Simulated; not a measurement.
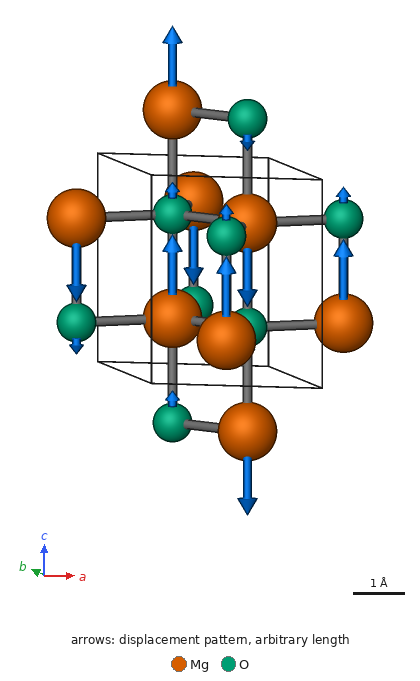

Phonons of a crystal of MgO relaxed at 7 GPa, space group P6₃/mmc (No. 194), at the zone centre. The optical levels lie at 294 (×2), 414, 426, 534 (×2), 546 (×2), 568 cm⁻¹. One mode is drawn. Displacements are drawn as blue arrows; their common scale and sign are arbitrary. Style: ball-and-stick. Shown: the cell of the calculation, slightly off an axis.

The calculation used an electronic-structure code, DFT PBEsol, scalar-relativistic, plane waves, PAW. Settings: plane-wave cutoff 420 eV; k-point mesh 12 × 12 × 6; occupations fixed; target pressure 7 GPa; no spin polarisation.

Frequencies are those without the non-analytic (LO–TO) term.

**To which level does it belong?**

The level at 426 cm⁻¹. This is the B₁g mode, optical level 3 of 6, counted from below, silent by symmetry (neither infrared- nor Raman-active). All motion is along c; atoms of one kind move against one another, with no net shift of any sublattice; the kinetic energy is shared as Mg 95 %, O 5 %.

The PBEsol phonon run behind this needed 3.7 min of wall time on one thread of Arm Neoverse V1, with a peak memory of 1.2 GiB. Command: `dft run input.yaml --threads 1 --pin off --max-ram 3072MiB --backend cpu --events-out ev --progress --plain --runs-dir out`. The host was shared, so the time is rough. The program was a development build.
